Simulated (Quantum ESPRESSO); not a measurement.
## SiO$_{2}$: 7 runs along one coordinate

System: SiO$_{2}$ (6 atoms in the cell).
Method: Kohn-Sham DFT of a periodic cell, PBE, SSSP 1.3 efficiency PBE, no spin polarisation (Quantum ESPRESSO 7.5).

The 7 runs differ only in the geometry, by an even scaling of the cell at fixed fractional positions. The structure derives from a Materials Project entry.

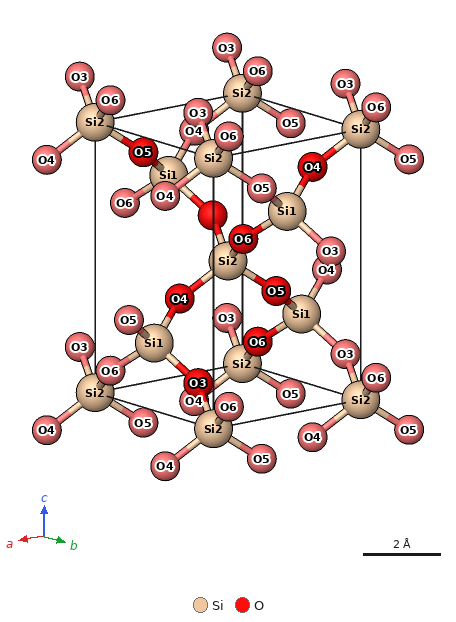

Figure 1. The structure of run 4 (ball-and-stick view of the cell 2 times as large as that of the calculation, set on its symmetry axes, seen at an oblique angle; neighbours outside the cell are drawn fainter; atoms are numbered from 1 in the order of the input).

### Input of run 4
```
&CONTROL
  calculation = 'scf'
  prefix = 'pwscf'
  outdir = './tmp'
  pseudo_dir = './pseudo'
  tprnfor = .true.
  tstress = .true.
  disk_io = 'low'
/
&SYSTEM
  ibrav = 0
  celldm(1) = 8
  nat = 6
  ntyp = 2
  ecutwfc = 55
  ecutrho = 440
  nbnd = 24
  occupations = 'smearing'
  smearing = 'fd'
  degauss = 0.00367493
/
&ELECTRONS
  conv_thr = 1.2d-09
  electron_maxstep = 120
  mixing_beta = 0.5
/
ATOMIC_SPECIES
Si    28.0850 Si.pbe-n-rrkjus_psl.1.0.0.UPF
O     15.9990 O.pbe-n-kjpaw_psl.0.1.UPF
CELL_PARAMETERS alat
 -0.5851750632063   0.5851750632063   0.8635271811786
  0.5851750632063  -0.5851750632063   0.8635271811786
  0.5851750632063   0.5851750632063  -0.8635271811786
ATOMIC_POSITIONS crystal
Si     0.7500000000    0.2500000000    0.5000000000
Si     0.0000000000    0.0000000000    0.0000000000
O      0.8750000000    0.0282138700    0.6532138700
O      0.7782138700    0.1250000000    0.1532138700
O      0.9717861300    0.6250000000    0.8467861300
O      0.3750000000    0.2217861300    0.3467861300
K_POINTS automatic
8 8 8 0 0 0
```

### File pp_density.in of run 4
```
&INPUTPP
  prefix = 'pwscf'
  outdir = './tmp'
  filplot = 'density.dat'
  plot_num = 0
/
&PLOT
  nfile = 1
  filepp(1) = 'density.dat'
  iflag = 3
  output_format = 6
  fileout = 'density.cube'
/
```

### File pp_potential.in of run 4
```
&INPUTPP
  prefix = 'pwscf'
  outdir = './tmp'
  filplot = 'potential.dat'
  plot_num = 11
/
&PLOT
  nfile = 1
  filepp(1) = 'potential.dat'
  iflag = 3
  output_format = 6
  fileout = 'potential.cube'
/
```

Command:
```bash
OMP_NUM_THREADS=1 mpirun -n 2 pw.x -nk 2 -in pw.in > pw.out
OMP_NUM_THREADS=1 mpirun -n 1 pp.x -in pp_density.in > pp_density.out
OMP_NUM_THREADS=1 mpirun -n 1 pp.x -in pp_potential.in > pp_potential.out
```

Lattice vectors (Å) and fractional positions of run 4:
```
  -2.477290    2.477290    3.655671
   2.477290   -2.477290    3.655671
   2.477290    2.477290   -3.655671
Si  0.750000  0.250000  0.500000
Si  0.000000  0.000000  0.000000
O   0.875000  0.028214  0.653214
O   0.778214  0.125000  0.153214
O   0.971786  0.625000  0.846786
O   0.375000  0.221786  0.346786
```

Run 2 has the same physical settings and fractional positions; its lattice vectors (Å) are:
```
  -2.443809    2.443809    3.606264
   2.443809   -2.443809    3.606264
   2.443809    2.443809   -3.606264
```

### Results, with one run withheld

```csv
run,volume per atom (Å³),"free energy per atom, from the lowest run given (meV)",pressure (GPa),gap on the mesh (eV)
1,14.059,66.89,17.01,6.24
2,14.358,?,?,?
3,14.657,19.13,8.49,6.04
4,14.956,6.45,4.82,5.93
5,15.256,0.28,1.51,5.81
6,15.555,0.00,−1.49,5.69
7,15.854,5.07,−4.21,5.57
```

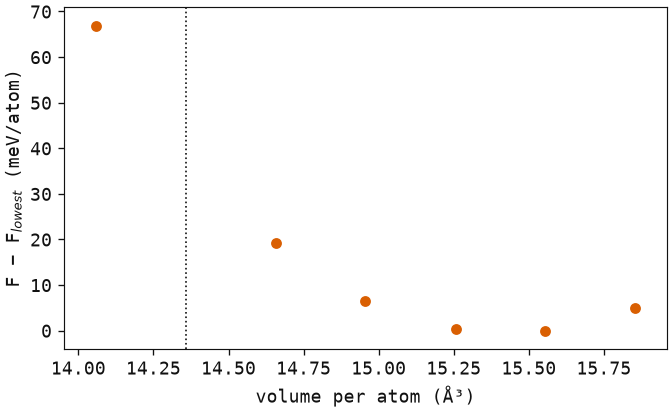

Figure 2. Free energy per atom of the runs given; the dotted line marks run 2.

Estimate the energy of run 2 from the others.

A cubic polynomial in V^(−2/3) (the Birch–Murnaghan form), fitted to the 6 runs given, misses them by at most 0.01 meV per atom. With x = V^(−2/3) − 0.16415 Å⁻², it reads F = 4.184 + 3489.2 x + 6.4197e+05 x² + 3.5065e+05 x³ (meV per atom). At run 2 it gives 39.02 meV per atom, and the run itself gives 39.03. The slope of the fit gives a pressure −dF/dV of 12.72 GPa there, and the run prints 12.53 GPa. The two needn't agree exactly: the fit is approximate, and the printed stress is taken on a finite basis. The fit has its minimum at 15.418 Å³ per atom, where V d²F/dV² gives 154 GPa. Cell shape and fractional positions are held, so this is the stiffness under even scaling; the relaxed bulk modulus wasn't computed. The gap on the mesh goes, without turning, from 6.24 eV in run 1 to 5.57 eV in run 7; run 2 has 6.14 eV. These are gaps of this functional on this mesh, which can miss the band edges; they aren't the measured gap.

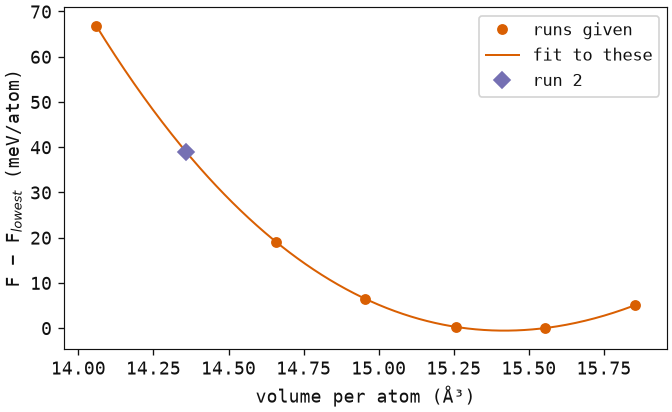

Figure 3. The fit and the withheld run.

### Some lines of the output (run 2)
```
[...]
     total energy              =    -190.12324153 Ry
     total energy              =    -190.13828827 Ry
     total energy              =    -190.14076719 Ry
     total energy              =    -190.14054407 Ry
     total energy              =    -190.14086619 Ry
     total energy              =    -190.14086206 Ry
     total energy              =    -190.14086441 Ry
     total energy              =    -190.14086436 Ry
     total energy              =    -190.14086438 Ry
     the Fermi energy is     2.6354 ev
!    total energy              =    -190.14086438 Ry
     The total energy is F=E-TS. E is the sum of the following terms:
     Computing stress (Cartesian axis) and pressure
          total   stress  (Ry/bohr**3)                   (kbar)     P=      125.32
```

Timing: 7 timed runs behind this (PBE single point; inputs of 6 atoms) took 73 to 87 s of wall time each (median 85 s), on 2 MPI ranks of Arm Neoverse V1. The hosts were shared with other jobs.
